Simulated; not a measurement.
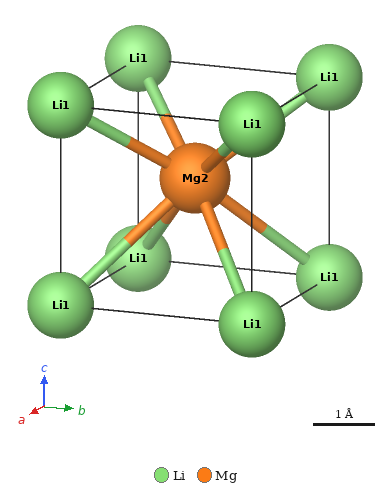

Figure 1. The input geometry of the first run (ball-and-stick view of the cell of the calculation, set on other vectors, seen slightly off an axis; atoms are numbered from 1 in the order of the input).

**What a change does: single-point calculation on LiMg**

System: LiMg (P4mm, 2 atoms in the cell).
Method of the first run: DFT PBE, scalar-relativistic, plane waves, PAW, no spin polarisation.

The structure derives from a Materials Project entry. Text and figures count atoms from 1; the logs count them from 0 in places.

Input, the first run:
```yaml
crystal:
  lattice:
    - [3.415326, 0.0, 0.0]
    - [0.0, 3.415326, 0.0]
    - [0.0, 0.0, 3.415326]
  atoms:
    - { symbol: Li, position: [0.0, 0.0, 0.0] }
    - { symbol: Mg, position: [0.5, 0.565879509, 0.5] }
basis:
  ecutwfc: 420
kpoints:
  mp_grid: { grid: [10, 10, 10] }
hamiltonian:
  xc: pbe
scf:
  occupations: { method: gaussian, width: 0.1 }
output:
  forces: true
  stress: true
  eigenvalues: true
```

Hardware: 1 thread of an Arm (aarch64) CPU, shared host.

Output, shortened to warnings, some set-up lines, iterations and results (the first run):
```
Basis set: ecut = 420 eV, 751 PW (Γ), exchange–correlation on 48×48×48 points (8 copies of the dense FFT grid, shifted against one another)
Symmetry: 8 space group operations
k-points: 126 of 1000 (time reversal used)
Initial density: superposition of atomic densities (neutral atoms: chi_scale 0, normalization atom), corrected by the library's trained network
[...]
SCF iter   1: F=—  HF=-2128.572655 eV  |F-HF|=—  |Δ(HF+E_count)|=         —  Δρ=5.71e-4  dr2=1.50e-4  ethr=1.77e-3  ⟨swp⟩=5.1  Hψ=8232  notcnv=0
SCF iter   2: F=—  HF=-2128.572470 eV  |F-HF|=—  |Δ(HF+E_count)|=   1.84e-4  Δρ=2.66e-4  dr2=2.60e-5  ethr=1.16e-6  ⟨swp⟩=2.3  Hψ=3127  notcnv=0
SCF iter   3: F=—  HF=-2128.572454 eV  |F-HF|=—  |Δ(HF+E_count)|=   1.60e-5  Δρ=7.84e-5  dr2=1.93e-6  ethr=2.00e-7  ⟨swp⟩=2.2  Hψ=2191  notcnv=0
SCF iter   4: F=-2128.572455 eV  HF=-2128.572455 eV  |F-HF|=2.94e-8  |Δ(HF+E_count)|=   1.14e-6  Δρ=2.10e-5  dr2=8.80e-8  ethr=1.49e-8  ⟨swp⟩=2.1  Hψ=1960  notcnv=0
SCF iter   5: F=-2128.572455 eV  HF=-2128.572455 eV  |F-HF|=2.06e-10  |Δ(HF+E_count)|=   1.60e-9  Δρ=8.57e-7  dr2=1.76e-10  ethr=6.77e-10  ⟨swp⟩=2.0  Hψ=1996  notcnv=0
SCF iter   6: F=-2128.572455 eV  HF=-2128.572455 eV  |F-HF|=2.64e-11  |Δ(HF+E_count)|=  5.64e-11  Δρ=3.20e-7  dr2=1.42e-11  ethr=1.35e-12  ⟨swp⟩=1.7  Hψ=4321  notcnv=0
SCF 1 converged in 6 iterations: F = -2128.572455 eV  dr2 = 1.42e-11
SCF converged after 6 iterations
Free energy (F): -2128.572455 eV
Harris-Foulkes:  -2128.572455 eV  (|F-HF|=2.64e-11)
Internal energy: -2128.570423 eV  (E = F + TS)
E sigma→0 (E₀):  -2128.571439 eV
Entropy (-TS):   -0.002032 eV (-1.016 meV/atom)
Fermi energy:    3.821474 eV
--- Per-component energies (eV) ---
  E_band       = -456.645900
  E_kinetic    = 96.529909
  E_local      = -1841.415617  (includes V_loc(G=0)·N_el)
  E_nonlocal   = 62.604828
  E_hartree    = 658.319236
  E_xc         = -38.754302
  E_vxc        = -49.976363  (∫ρ·V_xc dr)
  E_paw        = -313.596072  (= ΣΔE_a)
  E_vpaw       = -41.027253  (= ΣTr[D̂ρ^β])
  E_aug_tail   = 0.000004  (compensation charges beyond the density's cutoff)
  E_ewald      = -752.258410
  E_smearing   = -0.002032  (= −TS)
  E_closure    = 0.000000  (closes the sum)
  Σ components = -2128.572455   (vs F -2128.572455, Δ=0.00e0)
--- Forces (eV/Å), atoms counted from 1 ---
  atom   1  Li    -0.00000000     0.45499550     0.00000000
  atom   2  Mg     0.00000000    -0.45499590     0.00000000
  max |Σ_I F_I| component: 4.06e-7 eV/Å
--- Stress (GPa, compression-positive) ---
        0.895502       0.000000       0.000000
        0.000000       0.278648       0.000000
        0.000000       0.000000       0.895502
  P = ⅓ Tr σ = 0.6899 GPa (6.899 kbar)
```

The second run used a changed input.

The two runs side by side:

| quantity | the first run | the second run |
| --- | --- | --- |
| outcome | converged | converged |
| free energy per atom (eV) | −1064.2862 | −1064.3005 |
| energy per atom, smearing taken to zero (eV) | −1064.2857 | −1064.3000 |
| gap on the mesh (eV) | 0.00 | 0.00 |
| pressure (GPa) | 0.69 | 0.49 |
| largest force (eV/Å) | 0.455 | 0.306 |
| SCF iterations | 6 | 6 |
| irreducible k-points | 126 | 126 |
| plane waves at Γ | 751 | 751 |
| wall time (shared host) | 4.6 s | 6.2 s |

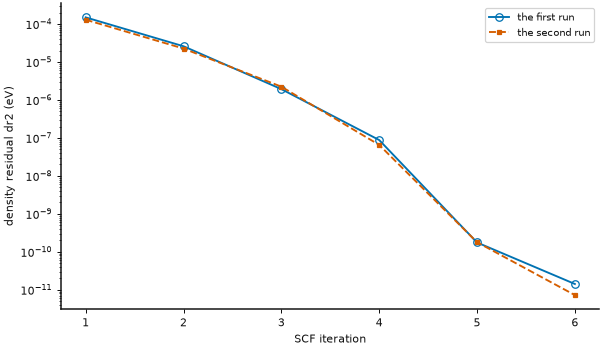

Figure 2. Convergence of the two runs: density residual dr2 against the SCF iteration. The first run takes 6 iterations in all, and the second run takes 6.

Which change of the input explains these differences?

The change (lines with − go, lines with + come):
```diff
-    - { symbol: Mg, position: [0.5, 0.565879509, 0.5] }
+    - { symbol: Mg, position: [0.5, 0.5439196727, 0.5] }
+  populations: true
```

With the same functional and potentials, the second run lies 14.3 meV per atom lower. The pressure goes from 0.69 to 0.49 GPa. The largest force goes from 0.455 to 0.306 eV/Å. The number of SCF iterations is the same.

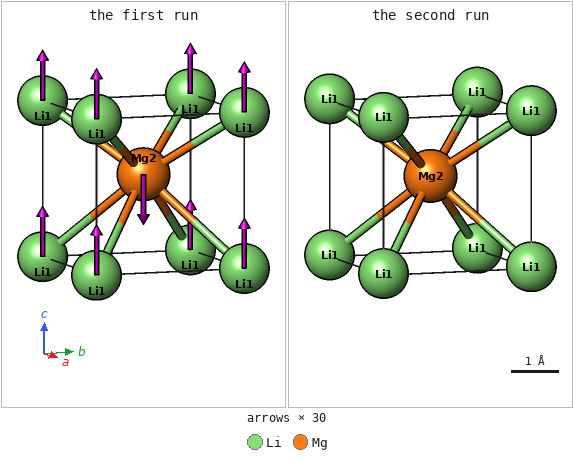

Figure 3. The two input geometries at one scale (ball-and-stick view of the cell of the calculation, set on other vectors, seen slightly off an axis). The pink arrows on the first give the shifts of the atoms relative to the cell, magnified 30 times. The largest moves, 0.037 Å, are those of Li1 and Mg2. Largest moves by element: Li 0.037 Å, Mg 0.037 Å. The lattice vectors keep their values. Among the contacts that change: Li1–Mg2 3.093 → 3.047 Å.

Output, shortened to warnings, some set-up lines, iterations and results (the second run):
```
Basis set: ecut = 420 eV, 751 PW (Γ), exchange–correlation on 48×48×48 points (8 copies of the dense FFT grid, shifted against one another)
Symmetry: 8 space group operations
k-points: 126 of 1000 (time reversal used)
Initial density: superposition of atomic densities (neutral atoms: chi_scale 0, normalization atom), corrected by the library's trained network
[...]
SCF iter   1: F=—  HF=-2128.601247 eV  |F-HF|=—  |Δ(HF+E_count)|=         —  Δρ=5.49e-4  dr2=1.30e-4  ethr=1.77e-3  ⟨swp⟩=5.1  Hψ=8238  notcnv=0
SCF iter   2: F=—  HF=-2128.601066 eV  |F-HF|=—  |Δ(HF+E_count)|=   1.81e-4  Δρ=2.56e-4  dr2=2.26e-5  ethr=9.99e-7  ⟨swp⟩=2.1  Hψ=3106  notcnv=0
SCF iter   3: F=—  HF=-2128.601037 eV  |F-HF|=—  |Δ(HF+E_count)|=   2.88e-5  Δρ=8.11e-5  dr2=2.24e-6  ethr=1.74e-7  ⟨swp⟩=2.0  Hψ=2169  notcnv=0
SCF iter   4: F=-2128.601039 eV  HF=-2128.601039 eV  |F-HF|=2.89e-8  |Δ(HF+E_count)|=   1.49e-6  Δρ=1.84e-5  dr2=6.55e-8  ethr=1.72e-8  ⟨swp⟩=2.1  Hψ=1777  notcnv=0
SCF iter   5: F=-2128.601039 eV  HF=-2128.601039 eV  |F-HF|=9.00e-11  |Δ(HF+E_count)|=   5.69e-9  Δρ=6.91e-7  dr2=1.79e-10  ethr=5.04e-10  ⟨swp⟩=2.0  Hψ=2025  notcnv=0
SCF iter   6: F=-2128.601039 eV  HF=-2128.601039 eV  |F-HF|=1.23e-11  |Δ(HF+E_count)|=  5.46e-12  Δρ=2.22e-7  dr2=7.23e-12  ethr=1.38e-12  ⟨swp⟩=1.7  Hψ=4339  notcnv=0
SCF 1 converged in 6 iterations: F = -2128.601039 eV  dr2 = 7.23e-12
SCF converged after 6 iterations
Free energy (F): -2128.601039 eV
Harris-Foulkes:  -2128.601039 eV  (|F-HF|=1.23e-11)
Internal energy: -2128.599006 eV  (E = F + TS)
E sigma→0 (E₀):  -2128.600023 eV
Entropy (-TS):   -0.002032 eV (-1.016 meV/atom)
Fermi energy:    3.823262 eV
--- Per-component energies (eV) ---
  E_band       = -456.607808
  E_kinetic    = 96.491714
  E_local      = -1840.209796  (includes V_loc(G=0)·N_el)
  E_nonlocal   = 62.584630
  E_hartree    = 657.763862
  E_xc         = -38.744375
  E_vxc        = -49.962571  (∫ρ·V_xc dr)
  E_paw        = -313.599729  (= ΣΔE_a)
  E_vpaw       = -41.039601  (= ΣTr[D̂ρ^β])
  E_aug_tail   = 0.000008  (compensation charges beyond the density's cutoff)
  E_ewald      = -752.885319
  E_smearing   = -0.002032  (= −TS)
  E_closure    = -0.000000  (closes the sum)
  Σ components = -2128.601039   (vs F -2128.601039, Δ=0.00e0)
--- Forces (eV/Å), atoms counted from 1 ---
  atom   1  Li     0.00000000     0.30643850     0.00000000
  atom   2  Mg     0.00000000    -0.30643894     0.00000000
  max |Σ_I F_I| component: 4.37e-7 eV/Å
--- Stress (GPa, compression-positive) ---
        0.580611       0.000000       0.000000
        0.000000       0.308337       0.000000
        0.000000       0.000000       0.580611
  P = ⅓ Tr σ = 0.4899 GPa (4.899 kbar)
--- Löwdin populations: 2 sites ---
  site symbol       q [e]
     0     Li      3.1073
     1     Mg      9.2772
  spilling = 0.047344 (of n_electrons = 13.000000)
```
